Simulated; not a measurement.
# Calculations on TiAl

### Relaxation

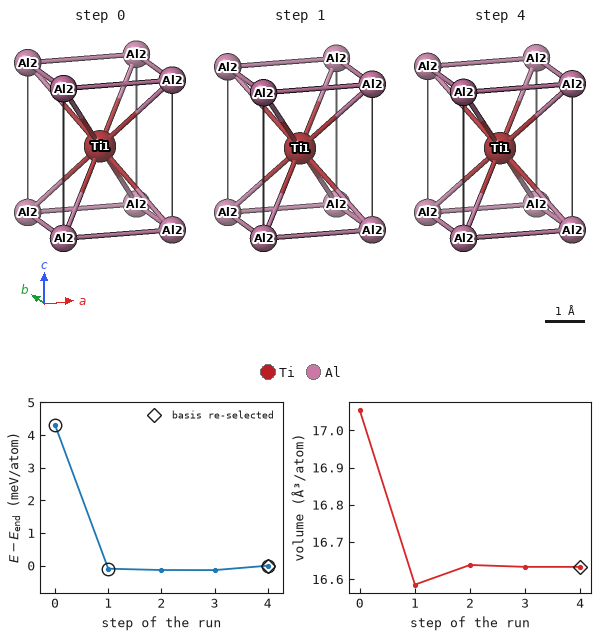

Frames of a relaxation of crystalline TiAl (set up in P4/mmm), marked on the history of the run. The picture is a ball-and-stick view of the cell of the calculation, seen slightly off an axis.

Case: biaxial strain in the a-b plane of +4.5 %; c and atoms relaxed.

The calculation used an electronic-structure code, DFT r2SCAN, scalar-relativistic, plane waves, PAW. Set-up: plane-wave cutoff 500 eV; k-point mesh 18 × 18 × 14; occupations gaussian; smearing width 0.1 eV; no spin polarisation; cell relaxed at fixed a, b, gamma; force threshold 0.008 eV/Å; at most 40 steps.

Q: What happens along the run?

A: The energy falls by 4.3 meV per atom in 3 accepted moves (4 points after the start). All forces vanish by symmetry, so only the cell relaxes. The pressure goes from −6.60 to −4.19 GPa. The SCF was repeated once at an unchanged geometry on a basis and grid sized afresh for the cell, which shifted the energy by 0.1 meV per atom at most. The atoms keep their places relative to the cell (all moves are under 0.005 Å). Cell: a = b unchanged at 2.936 Å, c 3.956 → 3.858 Å (−2.5 %). Volume −2.5 %. Among the contacts that change: Ti1–Al2 2.868 → 2.834 Å. The space group stays P4/mmm (No. 123). Cost: 100 s on 1 thread of Arm Neoverse V2 (shared host), peak memory 0.62 GiB. Energy changes below include the shifts from bases selected anew. From step 0 to 1: volume −2.7 %, energy −4.4 meV per atom. From step 1 to 4: volume +0.3 %, energy +0.1 meV per atom.

```tsv
step	E − E(0), meV/atom	pressure, GPa	volume, Å³/atom	note
0	0.00	-6.60	17.054	
1	-4.40	-3.89	16.585	
2	-4.44	-4.22	16.638	
3	-4.45	-4.19	16.633	
4	-4.31	-4.19	16.633	same geometry, new basis
```

### Relaxation

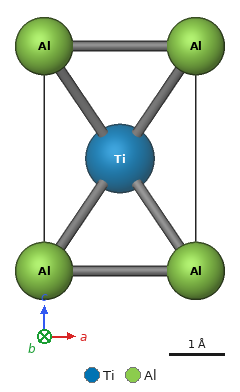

Solid TiAl (set up in P4/mmm), before the relaxation. Style: ball-and-stick. Shown: the cell of the calculation, along the b axis.

Case: biaxial strain in the a-b plane of -1.5 %; c and atoms relaxed.

Theory: DFT r2SCAN, scalar-relativistic, plane waves, PAW.

Input
```yaml
crystal:
  lattice:
    - [2.7676947966, 0.0, 0.0]
    - [0.0, 2.7676947966, 0.0]
    - [0.0, 0.0, 4.1023592026]
  atoms:
    - { symbol: Ti, position: [0.5, 0.5, 0.5] }
    - { symbol: Al, position: [0.0, 0.0, 0.0] }
basis:
  ecutwfc: 500
kpoints:
  mp_grid: { grid: [18, 18, 14] }
hamiltonian:
  xc: r2scan
scf:
  occupations: { method: gaussian, width: 0.1 }
output:
  forces: true
  stress: true
  eigenvalues: true
relax:
  adjacent_minimum: "off"
  f_tol: 0.008
  max_steps: 40
  cell: { stress_tol: 0.015, fix: [a, b, gamma] }
```

Command:
```bash
dft run input.yaml --threads 1 --pin off --max-ram 2560MiB --backend cpu --events-out ev --progress --plain --runs-dir out
```

Q: Where does the relaxation end?

A: The energy falls by 0.5 meV per cell of the calculation in 2 accepted moves (3 points after the start). All forces vanish by symmetry, so only the cell relaxes. The pressure goes from 2.77 to 2.10 GPa. The SCF was repeated once at an unchanged geometry on a basis and grid sized afresh for the cell, which shifted the energy by 0.1 meV per cell of the calculation at most. The atoms keep their places relative to the cell (all moves are under 0.005 Å). Cell: a = b unchanged at 2.768 Å, c 4.102 → 4.124 Å (+0.5 %). Volume +0.5 %. Among the contacts that change: Ti1–Al2 2.835 → 2.843 Å. The space group stays P4/mmm (No. 123). Cost: 82 s on 1 thread of Arm Neoverse V2 (shared host), peak memory 0.58 GiB.

Step by step:

```csv
step,"E − E(0), meV/atom","pressure, GPa","volume, Å³/atom",note
0,0.00,2.77,15.712,
1,-0.20,1.91,15.816,
2,-0.23,2.10,15.794,
3,-0.26,2.10,15.794,"same geometry, new basis"
```

### A change

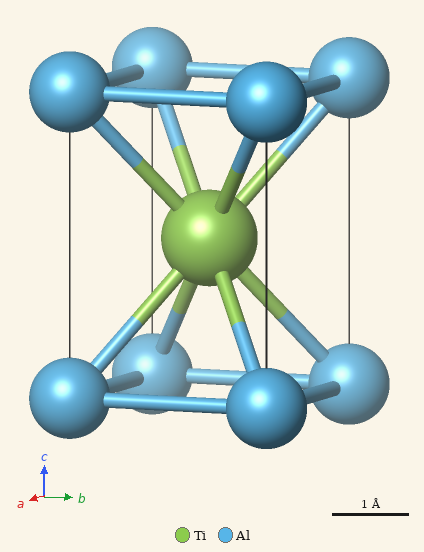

This is solid TiAl (set up in P4/mmm). Style: ball-and-stick. Shown: the cell of the calculation, slightly off an axis.

These are results of DFT r2SCAN, scalar-relativistic, plane waves, PAW, not measurements. Set-up: plane-wave cutoff 500 eV; k-point mesh 18 × 18 × 14; occupations gaussian; smearing width 0.1 eV; no spin polarisation.

The variant: Biaxial strain in the a–b plane, +4.5 %, is applied. The c axis and the atoms are relaxed.

The input:
```yaml
crystal:
  lattice:
    - [2.9362853426, 0.0, 0.0]
    - [0.0, 2.9362853426, 0.0]
    - [0.0, 0.0, 3.9559915799]
  atoms:
    - { symbol: Ti, position: [0.5, 0.5, 0.5] }
    - { symbol: Al, position: [0.0, 0.0, 0.0] }
basis:
  ecutwfc: 500
kpoints:
  mp_grid: { grid: [18, 18, 14] }
hamiltonian:
  xc: r2scan
scf:
  occupations: { method: gaussian, width: 0.1 }
output:
  forces: true
  stress: true
  eigenvalues: true
relax:
  adjacent_minimum: "off"
  f_tol: 0.008
  max_steps: 40
  cell: { stress_tol: 0.015, fix: [a, b, gamma] }
```

Run as
```bash
dft run input.yaml --threads 1 --pin off --max-ram 2560MiB --backend cpu --events-out ev --progress --plain --runs-dir out
```

> Predict the response.

The drawn cell changes as follows: a = b 2.810 → 2.936 Å (+4.5 %), c 4.066 → 3.858 Å (−5.1 %); the volume changes by +3.6 %. The atoms keep their places relative to the cell (all moves are under 0.005 Å). Some distances before and after: Ti–Ti 2.810 → 2.936 Å, Al–Al 2.810 → 2.936 Å, Al–Ti 2.843 → 2.834 Å. The space group stays P4/mmm (No. 123). It costs 32.1 meV per atom. The pressure goes from 0.1 to −4.2 GPa. The principal stresses (compression positive) are 0.0 GPa along c and −6.3 GPa across it.

The changed structure in the same view:

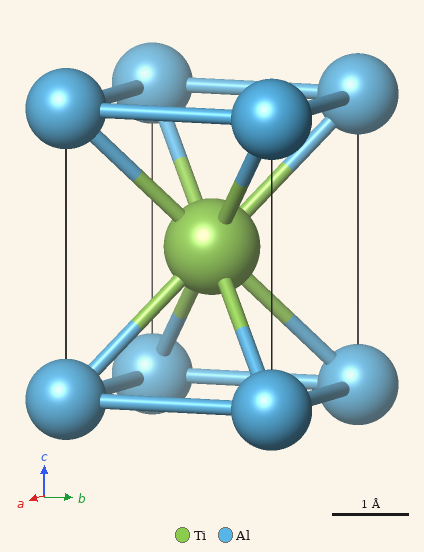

### Series

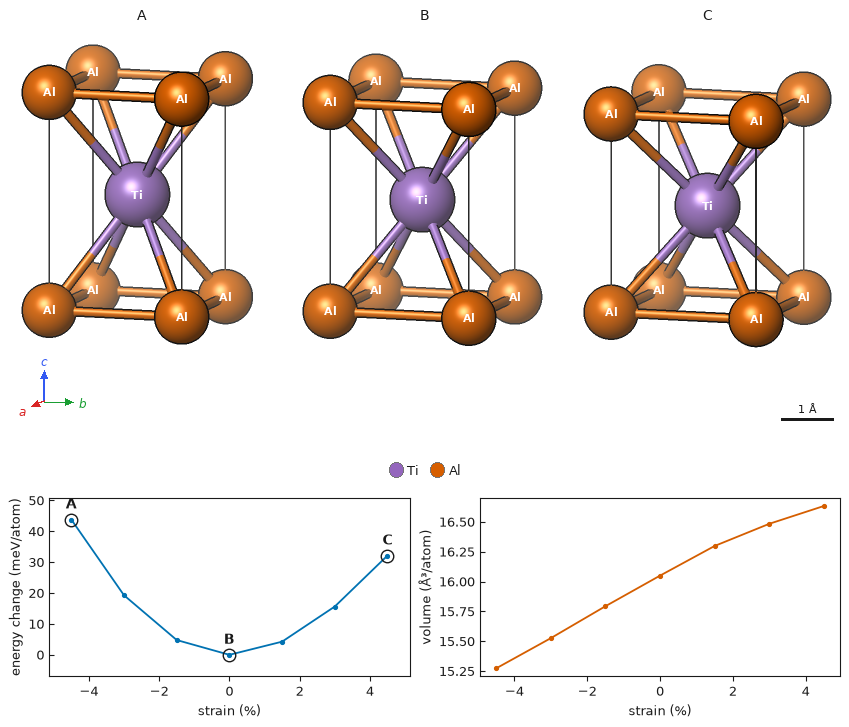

Members of a series of calculations on solid TiAl (set up in P4/mmm), marked on the first curve. A ball-and-stick model of the cell of the calculation, seen slightly off an axis.

All numbers below come from DFT r2SCAN, scalar-relativistic, plane waves, PAW. Settings: plane-wave cutoff 500 eV; k-point mesh 18 × 18 × 14; occupations gaussian; smearing width 0.1 eV; no spin polarisation.

Question: Describe the series.

Answer: Biaxial strain in the a–b plane, c and atoms relaxed. A (strain −4.5 %): energy change 43.8 meV/atom, volume 15.27 Å³ per atom. B (strain 0.0 %): energy change 0.0 meV/atom, volume 16.05 Å³ per atom. C (strain 4.5 %): energy change 32.1 meV/atom, volume 16.63 Å³ per atom. The rest compares A with C. The drawn cell changes as follows: a = b 2.683 → 2.936 Å (+9.4 %), c 4.242 → 3.858 Å (−9.0 %); the volume changes by +8.9 %. Among the bonded contacts that change: Ti–Ti 2.683 → 2.936 Å, Al–Al 2.683 → 2.936 Å, Al–Ti 2.846 → 2.834 Å.
